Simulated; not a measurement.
# MoSe₂: energy over volume and cell shape, part 2 of 4

A grid of calculations on MoSe₂ (P6_3/mmc, No. 194; 6 atoms in the cell), to see where the energy is lowest and how it rises around there.

DFT PBE+D3(BJ), scalar-relativistic, plane waves, PAW. The steps go on from the part before.

## Step 3: A loose first relaxation

The COD entry's cell or inner coordinates are ideal or old and differ from later refinements, so a difference from it is no clean test against experiment.

File input.yaml:

```yaml
crystal:
  lattice:
    - [3.2879993385, 0.0, 0.0]
    - [-1.6439996693, 2.8474909548, 0.0]
    - [0.0, 0.0, 12.9]
  atoms:
    - { symbol: Mo, position: [0.3333333333, 0.6666666667, 0.25] }
    - { symbol: Mo, position: [0.6666666667, 0.3333333333, 0.75] }
    - { symbol: Se, position: [0.3333333333, 0.6666666667, 0.625] }
    - { symbol: Se, position: [0.6666666667, 0.3333333333, 0.125] }
    - { symbol: Se, position: [0.3333333333, 0.6666666667, 0.875] }
    - { symbol: Se, position: [0.6666666667, 0.3333333333, 0.375] }
basis:
  ecutwfc: 420
kpoints:
  mp_grid: { grid: [9, 9, 2] }
hamiltonian:
  xc: pbe
  pseudopotentials: { kind: paw, paw: { folder: soft_1 } }
  dispersion: d3bj
scf:
  occupations: { method: gaussian, width: 0.1 }
output:
  forces: true
  stress: true
  eigenvalues: true
relax:
  adjacent_minimum: "off"
  f_tol: 0.05
  max_steps: 80
  cell: { stress_tol: 0.5 }
```

The run is started by

```sh
> dft run input.yaml --threads 2 --pin off --max-ram 4096MiB --backend cpu --events-out ev --progress --plain --runs-dir out
```

The program printed:

```text
Warning: RAYON_NUM_THREADS=2 ignored (pool sized by the plan → 2); use --threads N
Engine: dft, aarch64-unknown-linux-gnu
Pseudopotentials: kind: paw
Pseudopotential: Mo, paw, valence charge 14, recommended cutoff 420 eV (normal), <dir>
Pseudopotential: Se, paw, valence charge 16, recommended cutoff 420 eV (normal), <dir>
Functional definition: PBE
  parameter kappa = 0.804
  parameter beta = 0.06672455060314922
  exchange = pbe_x(kappa = kappa, mu = beta*pi^2/3)
  correlation = pbe_c(beta = beta)
Crystal: 6 atoms, lattice volume = 120.777 Å³
Basis set: ecut = 420 eV, 2395 PW (Γ), exchange–correlation on 48×48×180 points (8 copies of the dense FFT grid, shifted against one another)
Bands: 56, of which v1, the nominal top of the filled ones, is band 46 counted from 1 (45 counted from 0)
Symmetry: 24 space group operations
Space group: P63/mmc (ITA 194), of the structure as read, at distance tolerance 4.9e-5 Å
k-points: 24 of 162
Non-local potential: Mo, projectors of the file, l = 0: 3, l = 1: 2, l = 2: 2, l = 3: 1
Non-local potential: Se, projectors of the file, l = 0: 2, l = 1: 2, l = 2: 3, l = 3: 1
PAW form: soft (Blöchl's): semilocal exchange-correlation on the pseudo side does not see the compensation charge
PAW one-centre angular grid: Mo, 590 points (default); XC on 64 Gauss nodes
PAW one-centre angular grid: Se, 590 points (default); XC on 64 Gauss nodes
Initial density: superposition of atomic densities (chi_scale 0.1, normalization cell, long waves kept (reshape's long-wave potential 0.08 eV rms))
Initial wavefunctions: pseudopotential atomic-orbital guess
Functional: x = pbe(κ = 0.804, μ = 0.2195149727645171), c = pbe(β = 0.06672455060314922)
SCF iter   1: F=—  HF=-31796.414341 eV  |F-HF|=—  |Δ(HF+E_count)|=         —  Δρ=4.18e-2  dr2=4.90e0  ethr=3.10e-3  ⟨swp⟩=6.4  Hψ=4837  notcnv=0
preconditioner: auto → Resta (q_TF=auto, 2.607 Å⁻¹)  ε∞=6.2  [insulator: Δε(μ)=0.437 eV  Ē_g=8.910 eV  σ=0.100 eV  W_gap=1.00  n_scr=40 (ndim 8)  ℏωp=20.3 eV  f_vac=0.026  D(μ)=0.00/eV (n_scr^D=0)  ε∞_Penn≈6.2]
SCF iter   2: F=—  HF=-31795.527019 eV  |F-HF|=—  |Δ(HF+E_count)|=   8.87e-1  Δρ=2.58e-2  dr2=1.39e0  ethr=3.10e-3  ⟨swp⟩=2.0  Hψ=1829  notcnv=0  defer=47
SCF iter   3: F=—  HF=-31795.187589 eV  |F-HF|=—  |Δ(HF+E_count)|=   3.39e-1  Δρ=1.00e-2  dr2=3.32e-1  ethr=1.51e-3  ⟨swp⟩=2.4  Hψ=2029  notcnv=0  defer=48
SCF iter   4: F=—  HF=-31795.146438 eV  |F-HF|=—  |Δ(HF+E_count)|=   4.12e-2  Δρ=3.36e-3  dr2=1.84e-2  ethr=3.61e-4  ⟨swp⟩=2.0  Hψ=1748  notcnv=0  defer=48
SCF iter   5: F=—  HF=-31795.148172 eV  |F-HF|=—  |Δ(HF+E_count)|=   1.73e-3  Δρ=8.13e-4  dr2=2.17e-3  ethr=2.00e-5  ⟨swp⟩=2.2  Hψ=2153  notcnv=0  defer=47
SCF iter   6: F=—  HF=-31795.149016 eV  |F-HF|=—  |Δ(HF+E_count)|=   8.45e-4  Δρ=3.30e-4  dr2=1.75e-4  ethr=2.36e-6  ⟨swp⟩=2.0  Hψ=2352  notcnv=0  defer=47
SCF iter   7: F=—  HF=-31795.149035 eV  |F-HF|=—  |Δ(HF+E_count)|=   1.84e-5  Δρ=1.37e-4  dr2=4.34e-5  ethr=1.90e-7  ⟨swp⟩=2.0  Hψ=2353  notcnv=0  defer=47
SCF iter   8: F=—  HF=-31795.149065 eV  |F-HF|=—  |Δ(HF+E_count)|=   3.04e-5  Δρ=5.33e-5  dr2=2.57e-6  ethr=4.71e-8  ⟨swp⟩=2.0  Hψ=1694  notcnv=0  defer=47
SCF iter   9: F=—  HF=-31795.149073 eV  |F-HF|=—  |Δ(HF+E_count)|=   7.82e-6  Δρ=1.27e-5  dr2=1.25e-7  ethr=2.80e-9  ⟨swp⟩=2.2  Hψ=1735  notcnv=0  defer=47
SCF iter  10: F=-31795.149073 eV  HF=-31795.149073 eV  |F-HF|=1.25e-8  |Δ(HF+E_count)|=   2.02e-7  Δρ=3.50e-6  dr2=9.79e-9  ethr=1.09e-10  ⟨swp⟩=11.5  Hψ=5877  notcnv=0
SCF 1 converged in 10 iterations: F = -31795.149073 eV  dr2 = 9.79e-9
relax step   1: F+E_penalty+E_count = -31795.14907291 eV  Δ(F+E_penalty+E_count) = +0.000e0 eV  max|allowed force component| = 1.099e0 eV/Å  Δτ_max = 0.0000 Å  P = +4.231 GPa  Ω = 120.777 Å³  (10 SCF iters, dr2 threshold 1.00e-7 eV, accepted)
Crystal: 6 atoms, lattice volume = 112.086 Å³
Basis set: ecut = 420 eV, 2239 PW (Γ), exchange–correlation on 48×48×180 points (8 copies of the dense FFT grid, shifted against one another)
Initial density: handed on by an earlier stage of this run
Initial wavefunctions: those handed on with the density
iter 1 solved again at ethr=4.46e-4 eV; its pass at ethr=3.10e-3 eV (dr2=4.10e-1 eV) is discarded
SCF iter   1: F=—  HF=-31795.106154 eV  |F-HF|=—  |Δ(HF+E_count)|=         —  Δρ=1.58e-2  dr2=4.13e-1  ethr=4.46e-4  ⟨swp⟩=1.0  Hψ=5762  notcnv=0
preconditioner: auto → Resta (q_TF=auto, 2.640 Å⁻¹)  ε∞=7.0  [insulator: Δε(μ)=0.688 eV  Ē_g=8.612 eV  σ=0.100 eV  W_gap=1.00  n_scr=40 (ndim 8)  ℏωp=21.0 eV  f_vac=0.007  D(μ)=0.00/eV (n_scr^D=0)  ε∞_Penn≈7.0]
SCF iter   2: F=—  HF=-31795.028006 eV  |F-HF|=—  |Δ(HF+E_count)|=   7.81e-2  Δρ=7.90e-3  dr2=9.98e-2  ethr=4.46e-4  ⟨swp⟩=2.0  Hψ=1610  notcnv=0
SCF iter   3: F=—  HF=-31795.008323 eV  |F-HF|=—  |Δ(HF+E_count)|=   1.97e-2  Δρ=2.12e-3  dr2=3.91e-3  ethr=1.09e-4  ⟨swp⟩=3.0  Hψ=2632  notcnv=0
SCF iter   4: F=—  HF=-31795.008511 eV  |F-HF|=—  |Δ(HF+E_count)|=   1.88e-4  Δρ=7.28e-4  dr2=7.63e-4  ethr=4.25e-6  ⟨swp⟩=2.0  Hψ=2385  notcnv=0
SCF iter   5: F=—  HF=-31795.008115 eV  |F-HF|=—  |Δ(HF+E_count)|=   3.96e-4  Δρ=2.35e-4  dr2=7.47e-5  ethr=8.29e-7  ⟨swp⟩=2.0  Hψ=2399  notcnv=0
SCF iter   6: F=—  HF=-31795.008175 eV  |F-HF|=—  |Δ(HF+E_count)|=   6.01e-5  Δρ=6.00e-5  dr2=4.91e-6  ethr=8.12e-8  ⟨swp⟩=2.3  Hψ=1942  notcnv=0
SCF iter   7: F=-31795.008179 eV  HF=-31795.008178 eV  |F-HF|=2.35e-7  |Δ(HF+E_count)|=   3.39e-6  Δρ=1.93e-5  dr2=2.87e-7  ethr=6.52e-10  ⟨swp⟩=6.4  Hψ=5741  notcnv=0
SCF 2 converged in 7 iterations: F = -31795.008179 eV  dr2 = 2.87e-7
relax step   2: F+E_penalty+E_count = -31795.00817856 eV  Δ(F+E_penalty+E_count) = +1.409e-1 eV  max|allowed force component| = 1.182e0 eV/Å  Δτ_max = 0.1930 Å  P = -1.114 GPa  Ω = 112.086 Å³  energy of the carried Pulay correction = +1.517e-3 eV  (7 SCF iters, dr2 threshold 6.00e-7 eV, rejected (line search))
Crystal: 6 atoms, lattice volume = 118.955 Å³
Basis set: ecut = 420 eV, 2347 PW (Γ), exchange–correlation on 48×48×180 points (8 copies of the dense FFT grid, shifted against one another)
iter 1 solved again at ethr=2.17e-4 eV; its pass at ethr=3.10e-3 eV (dr2=2.00e-1 eV) is discarded
SCF iter   1: F=—  HF=-31795.327634 eV  |F-HF|=—  |Δ(HF+E_count)|=         —  Δρ=9.37e-3  dr2=2.01e-1  ethr=2.17e-4  ⟨swp⟩=1.0  Hψ=6321  notcnv=0
preconditioner: auto → Resta (q_TF=auto, 2.614 Å⁻¹)  ε∞=6.6  [insulator: Δε(μ)=0.915 eV  Ē_g=8.611 eV  σ=0.100 eV  W_gap=1.00  n_scr=40 (ndim 8)  ℏωp=20.4 eV  f_vac=0.037  D(μ)=0.00/eV (n_scr^D=0)  ε∞_Penn≈6.6]
SCF iter   2: F=—  HF=-31795.291874 eV  |F-HF|=—  |Δ(HF+E_count)|=   3.58e-2  Δρ=5.19e-3  dr2=3.81e-2  ethr=2.17e-4  ⟨swp⟩=2.0  Hψ=1748  notcnv=0
SCF iter   3: F=—  HF=-31795.285131 eV  |F-HF|=—  |Δ(HF+E_count)|=   6.74e-3  Δρ=2.53e-3  dr2=2.19e-2  ethr=4.14e-5  ⟨swp⟩=3.0  Hψ=2603  notcnv=0
SCF iter   4: F=—  HF=-31795.283000 eV  |F-HF|=—  |Δ(HF+E_count)|=   2.13e-3  Δρ=1.06e-3  dr2=1.13e-3  ethr=2.38e-5  ⟨swp⟩=2.0  Hψ=1578  notcnv=0
SCF iter   5: F=—  HF=-31795.283160 eV  |F-HF|=—  |Δ(HF+E_count)|=   1.60e-4  Δρ=1.51e-4  dr2=4.26e-5  ethr=1.22e-6  ⟨swp⟩=2.0  Hψ=1763  notcnv=0
SCF iter   6: F=—  HF=-31795.283180 eV  |F-HF|=—  |Δ(HF+E_count)|=   1.97e-5  Δρ=9.80e-5  dr2=1.44e-5  ethr=4.63e-8  ⟨swp⟩=2.0  Hψ=2400  notcnv=0
SCF iter   7: F=—  HF=-31795.283181 eV  |F-HF|=—  |Δ(HF+E_count)|=   6.93e-7  Δρ=3.52e-5  dr2=2.17e-6  ethr=1.57e-8  ⟨swp⟩=2.0  Hψ=2400  notcnv=0
SCF iter   8: F=—  HF=-31795.283182 eV  |F-HF|=—  |Δ(HF+E_count)|=   8.81e-7  Δρ=1.18e-5  dr2=1.39e-7  ethr=2.36e-9  ⟨swp⟩=2.5  Hψ=2052  notcnv=0
SCF iter   9: F=—  HF=-31795.283182 eV  |F-HF|=—  |Δ(HF+E_count)|=   1.57e-7  Δρ=2.36e-6  dr2=9.76e-9  ethr=1.52e-10  ⟨swp⟩=2.0  Hψ=1766  notcnv=0
SCF iter  10: F=-31795.283182 eV  HF=-31795.283182 eV  |F-HF|=4.29e-10  |Δ(HF+E_count)|=   1.63e-8  Δρ=6.78e-7  dr2=5.35e-10  ethr=6.52e-12  ⟨swp⟩=4.2  Hψ=4551  notcnv=0
SCF 3 converged in 10 iterations: F = -31795.283182 eV  dr2 = 5.35e-10
relax step   3: F+E_penalty+E_count = -31795.28318175 eV  Δ(F+E_penalty+E_count) = -1.341e-1 eV  max|allowed force component| = 9.426e-2 eV/Å  Δτ_max = 0.0842 Å  P = -0.684 GPa  Ω = 118.955 Å³  energy of the carried Pulay correction = +3.089e-4 eV  (10 SCF iters, accepted)
Crystal: 6 atoms, lattice volume = 118.318 Å³
iter 1 solved again at ethr=5.87e-7 eV; its pass at ethr=3.10e-3 eV (dr2=5.40e-4 eV) is discarded
SCF iter   1: F=—  HF=-31795.284796 eV  |F-HF|=—  |Δ(HF+E_count)|=         —  Δρ=4.05e-4  dr2=5.59e-4  ethr=5.87e-7  ⟨swp⟩=2.2  Hψ=5501  notcnv=0
preconditioner: auto → Resta (q_TF=auto, 2.616 Å⁻¹)  ε∞=6.6  [insulator: Δε(μ)=0.845 eV  Ē_g=8.638 eV  σ=0.100 eV  W_gap=1.00  n_scr=40 (ndim 8)  ℏωp=20.5 eV  f_vac=0.027  D(μ)=0.00/eV (n_scr^D=0)  ε∞_Penn≈6.6]
SCF iter   2: F=—  HF=-31795.284708 eV  |F-HF|=—  |Δ(HF+E_count)|=   8.81e-5  Δρ=2.26e-4  dr2=7.07e-5  ethr=5.87e-7  ⟨swp⟩=2.0  Hψ=1523  notcnv=0
SCF iter   3: F=—  HF=-31795.284698 eV  |F-HF|=—  |Δ(HF+E_count)|=   9.91e-6  Δρ=1.14e-4  dr2=2.86e-5  ethr=7.69e-8  ⟨swp⟩=2.1  Hψ=1635  notcnv=0
SCF iter   4: F=—  HF=-31795.284696 eV  |F-HF|=—  |Δ(HF+E_count)|=   2.38e-6  Δρ=3.51e-5  dr2=1.91e-6  ethr=3.11e-8  ⟨swp⟩=2.0  Hψ=1703  notcnv=0
SCF iter   5: F=-31795.284697 eV  HF=-31795.284696 eV  |F-HF|=1.75e-7  |Δ(HF+E_count)|=   3.93e-7  Δρ=1.63e-5  dr2=4.47e-7  ethr=6.52e-10  ⟨swp⟩=5.0  Hψ=5501  notcnv=0
SCF 4 converged in 5 iterations: F = -31795.284697 eV  dr2 = 4.47e-7
relax step   4: F+E_penalty+E_count = -31795.28469659 eV  Δ(F+E_penalty+E_count) = -1.515e-3 eV  max|allowed force component| = 5.927e-3 eV/Å  Δτ_max = 0.0012 Å  P = -0.028 GPa  Ω = 118.318 Å³  energy of the carried Pulay correction = +4.180e-4 eV  (5 SCF iters, dr2 threshold 6.00e-7 eV, accepted)
Initial wavefunctions: pseudopotential atomic-orbital guess (no wavefunctions were taken with the density)
iter 1 solved again at ethr=8.93e-8 eV; its pass at ethr=3.10e-3 eV (dr2=8.22e-5 eV) is discarded
SCF iter   1: F=—  HF=-31795.284315 eV  |F-HF|=—  |Δ(HF+E_count)|=         —  Δρ=3.86e-5  dr2=7.21e-7  ethr=8.93e-8  ⟨swp⟩=3.7  Hψ=8389  notcnv=0
preconditioner: auto → Resta (q_TF=auto, 2.616 Å⁻¹)  ε∞=6.6  [insulator: Δε(μ)=0.845 eV  Ē_g=8.639 eV  σ=0.100 eV  W_gap=1.00  n_scr=40 (ndim 8)  ℏωp=20.5 eV  f_vac=0.028  D(μ)=0.00/eV (n_scr^D=0)  ε∞_Penn≈6.6]
SCF iter   2: F=—  HF=-31795.284291 eV  |F-HF|=—  |Δ(HF+E_count)|=   2.42e-5  Δρ=2.18e-5  dr2=3.00e-7  ethr=7.84e-10  ⟨swp⟩=2.0  Hψ=1880  notcnv=0
SCF iter   3: F=—  HF=-31795.284291 eV  |F-HF|=—  |Δ(HF+E_count)|=   2.54e-7  Δρ=7.52e-6  dr2=2.08e-7  ethr=3.26e-10  ⟨swp⟩=2.0  Hψ=1773  notcnv=0
SCF iter   4: F=—  HF=-31795.284291 eV  |F-HF|=—  |Δ(HF+E_count)|=   1.13e-9  Δρ=3.51e-6  dr2=1.85e-8  ethr=2.26e-10  ⟨swp⟩=2.5  Hψ=1912  notcnv=0
SCF iter   5: F=-31795.284291 eV  HF=-31795.284291 eV  |F-HF|=1.11e-9  |Δ(HF+E_count)|=   2.28e-8  Δρ=8.73e-7  dr2=1.74e-9  ethr=6.52e-12  ⟨swp⟩=5.2  Hψ=5120  notcnv=0
SCF 5 converged in 5 iterations: F = -31795.284291 eV  dr2 = 1.74e-9
relax step   5: F+E_penalty+E_count = -31795.28429098 eV  Δ(F+E_penalty+E_count) = +4.056e-4 eV  max|allowed force component| = 5.675e-3 eV/Å  Δτ_max = 0.0000 Å  P = -0.030 GPa  Ω = 118.318 Å³  stress off target by 5.48e-2 GPa  SCF on the basis re-selected at this cell (its energy is not comparable with the rows above)  (5 SCF iters)
basis re-selected at this cell: Δ(F+E_penalty+E_count) = +4.056e-4 eV, ΔP = -0.002 GPa vs the last step (what re-selecting the basis moved, of the pressure what is left beyond the Pulay correction that the steps carried, after the strain that the cell walked since its last selection, with what the two solves' SCF thresholds leave and, on support functions, any second-order correction that the steps lacked; it is no measure of the basis error at this ecutwfc). This SCF's stress stands 5.48e-2 GPa from its target on what of the cell is left free (relax.cell.stress_tol is 5.00e-1 GPa) and its largest allowed force component is 5.68e-3 eV/Å (relax.f_tol is 5.00e-2 eV/Å): within both
SCF converged after 5 iterations
Free energy (F): -31795.284291 eV
Harris-Foulkes:  -31795.284291 eV  (|F-HF|=1.11e-9)
Internal energy: -31795.284291 eV  (E = F + TS)
E sigma→0 (E₀):  -31795.284291 eV
Fermi energy:    12.929312 eV
--- Per-component energies (eV) ---
  E_band       = -1623.669674
  E_kinetic    = 1290.663208
  E_local      = -12313.416211  (includes V_loc(G=0)·N_el)
  E_nonlocal   = -1119.739489
  E_hartree    = 6197.209959
  E_xc         = -695.303467
  E_vxc        = -804.359409  (∫ρ·V_xc dr)
  E_paw        = -14943.734709  (= ΣΔE_a)
  E_vpaw       = -1071.233093  (= ΣTr[D̂ρ^β])
  E_aug_tail   = -0.001461  (compensation charges beyond the density's cutoff)
  E_ewald      = -10208.084058
  E_disp       = -2.878064  (pairwise vdW)
  E_smearing   = -0.000000  (= −TS)
  E_closure    = 0.000000  (closes the sum)
  Σ components = -31795.284291   (vs F -31795.284291, Δ=0.00e0)
--- Forces (eV/Å), atoms counted from 1 ---
  atom   1  Mo    -0.00000000    -0.00000000    -0.00000000
  atom   2  Mo     0.00000000     0.00000000     0.00000000
  atom   3  Se    -0.00000000    -0.00000000     0.00567514
  atom   4  Se     0.00000000     0.00000000     0.00567514
  atom   5  Se    -0.00000000    -0.00000000    -0.00567514
  atom   6  Se     0.00000000     0.00000000    -0.00567514
  max |Σ_I F_I| component: 2.89e-18 eV/Å
--- Stress (GPa, compression-positive) ---
       -0.054822       0.000000      -0.000000
        0.000000      -0.054822       0.000000
       -0.000000       0.000000       0.019957
  P = ⅓ Tr σ = -0.0299 GPa (-0.299 kbar)
--- Band table (eV; the first three rows and the last of 24) ---
  k-point 0: bands = ["-48.6834", "-48.6834", "-35.3032", "-35.3032", "-35.3031", "-35.3031", "-35.3029", "-35.3029", "-35.3028", "-35.3028", "-35.2681", "-35.2681", "-35.2676", "-35.2676", "-35.2672", "-35.2672", "-35.2667", "-35.2667", "-35.2545", "-35.2541", "-35.2524", "-35.2521", "-22.8471", "-22.8470", "-22.6460", "-22.6460", "-22.6460", "-22.6460", "-2.4248", "-2.0484", "-1.5184", "-0.9646", "5.9111", "7.2335", "8.9512", "9.9944", "9.9944", "10.0156", "10.0156", "10.9733", "10.9733", "11.0360", "11.0360", "11.3280", "11.8447", "12.5211", "14.9779", "14.9779", "15.0676", "15.0676", "15.1179", "15.1179", "15.3754", "15.3754", "17.8811", "18.3853"]
  k-point 1: bands = ["-48.6834", "-48.6834", "-35.3032", "-35.3032", "-35.3032", "-35.3032", "-35.3028", "-35.3028", "-35.3028", "-35.3028", "-35.2679", "-35.2679", "-35.2679", "-35.2679", "-35.2669", "-35.2669", "-35.2669", "-35.2669", "-35.2543", "-35.2543", "-35.2522", "-35.2522", "-22.8470", "-22.8470", "-22.6460", "-22.6460", "-22.6460", "-22.6460", "-2.2833", "-2.2833", "-1.1976", "-1.1976", "6.4254", "6.4254", "10.0048", "10.0048", "10.0048", "10.0048", "10.0986", "10.0986", "11.0047", "11.0047", "11.0047", "11.0047", "12.3597", "12.3597", "14.9950", "14.9950", "14.9950", "14.9950", "15.2739", "15.2739", "15.2739", "15.2739", "18.1729", "18.1729"]
  k-point 2: bands = ["-48.6805", "-48.6805", "-35.3031", "-35.3030", "-35.3029", "-35.3028", "-35.3027", "-35.3026", "-35.3023", "-35.3023", "-35.2682", "-35.2681", "-35.2677", "-35.2677", "-35.2674", "-35.2672", "-35.2670", "-35.2667", "-35.2542", "-35.2539", "-35.2522", "-35.2518", "-22.8399", "-22.8399", "-22.6788", "-22.6788", "-22.6534", "-22.6534", "-2.2502", "-1.8789", "-1.4103", "-0.8802", "6.1225", "7.4396", "8.7672", "9.5463", "9.5967", "10.1584", "10.1945", "10.3403", "10.6930", "10.7696", "10.9941", "11.3688", "11.9526", "12.2042", "14.5929", "14.6382", "14.7469", "14.8293", "14.8408", "15.1515", "15.1759", "15.3547", "18.7561", "19.1957"]
  k-point 23: bands = ["-48.6554", "-48.6554", "-35.3010", "-35.3010", "-35.3002", "-35.3002", "-35.3001", "-35.3001", "-35.2999", "-35.2999", "-35.2696", "-35.2696", "-35.2688", "-35.2688", "-35.2681", "-35.2681", "-35.2675", "-35.2675", "-35.2519", "-35.2519", "-35.2496", "-35.2496", "-22.8537", "-22.8537", "-22.8198", "-22.8198", "-22.7783", "-22.7783", "-0.1141", "-0.1141", "-0.0535", "-0.0535", "6.9472", "6.9472", "7.4172", "7.4172", "8.0560", "8.0560", "8.3106", "8.3106", "9.3751", "9.3751", "9.8864", "9.8864", "12.0812", "12.0812", "13.6884", "13.6884", "14.5697", "14.5697", "15.2240", "15.2240", "16.4341", "16.4341", "18.8286", "18.8286"]
--- Relaxed structure (4 steps of the walk, 3 accepted, 1 SCFs on fresh bases) ---
  F+E_penalty+E_count = -31795.28429098 eV   max|allowed force component| = 5.675e-3 eV/Å   (the final SCF, on the basis selected at the relaxed cell)
  cell:  # Å, volume = 118.3181 Å³
    - [3.2776440032038545, 2.877661215641682e-11, -1.0529746954340605e-18]
    - [-1.6388220016268484, 2.8385229713218734, 5.264873477250353e-19]
    - [-4.131197172691188e-18, -5.0261517989197324e-33, 12.717364595776802]
  atoms:
    - { symbol: Mo, position: [0.33333333333333337, 0.6666666666666669, 0.25000000000000006] }
    - { symbol: Mo, position: [0.6666666666666665, 0.3333333333333334, 0.7500000000000002] }
    - { symbol: Se, position: [0.33333333333333337, 0.6666666666666669, 0.6183831266540988] }
    - { symbol: Se, position: [0.6666666666666665, 0.3333333333333334, 0.11838312665409878] }
    - { symbol: Se, position: [0.33333333333333337, 0.6666666666666669, 0.8816168733459013] }
    - { symbol: Se, position: [0.6666666666666665, 0.3333333333333334, 0.3816168733459014] }
```

It took 48 s on 2 threads of Arm Neoverse N1, shared host; peak memory 0.48 GiB.

Step by step:

```csv
step,energy from step 1 (eV/cell),largest force component (eV/Å),pressure (GPa),volume (Å³)
1,0.0000,1.0992,4.23,120.78
2,0.1409,1.1824,-1.11,112.09
3,-0.1341,0.0943,-0.68,118.95
4,-0.1356,0.0059,-0.03,118.32
5,-0.1352,0.0057,-0.03,118.32
```

Step 1 is the start. Step 5 repeats the geometry before it on a plane-wave basis chosen anew for that cell, so its energy need not be comparable with the rows above. Step 2 was tried and not accepted.

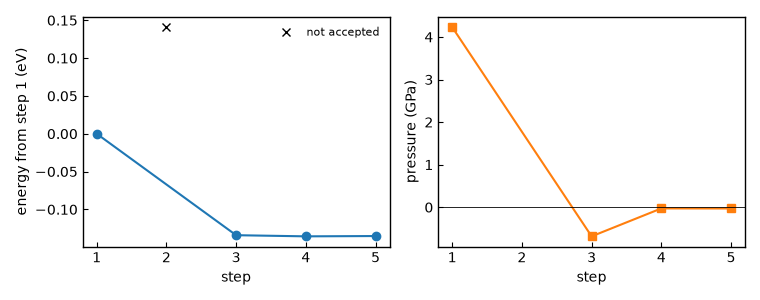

Energy and pressure along the relaxation.

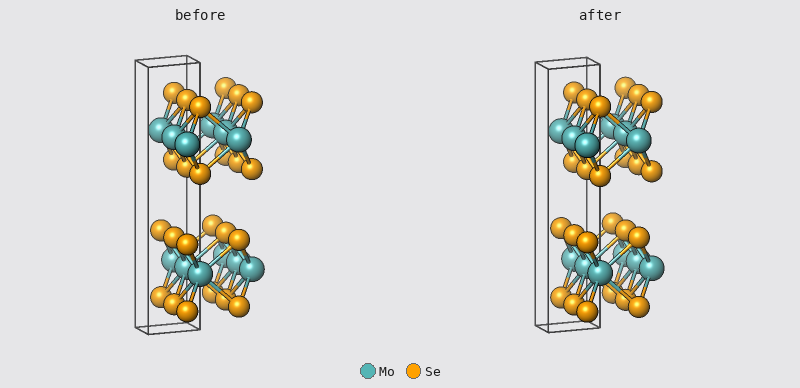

The structure before (left) and after (right) the relaxation, drawn at the same scale.

|  | before | after | change |
| --- | --- | --- | --- |
| a (Å) | 3.288 | 3.278 | -0.3 % |
| b (Å) | 3.288 | 3.278 | -0.3 % |
| c (Å) | 12.900 | 12.717 | -1.4 % |
| volume (Å³/atom) | 20.13 | 19.72 | -2.0 % |
| shortest distance (Å) | 2.491 | 2.526 | +1.4 % |
| space group (0.01 Å) | P6_3/mmc | P6_3/mmc | same |

Forces and stress were held to the start's 24 operations: a distortion of lower symmetry was not tested.

(Continued in part 3 of 4.)
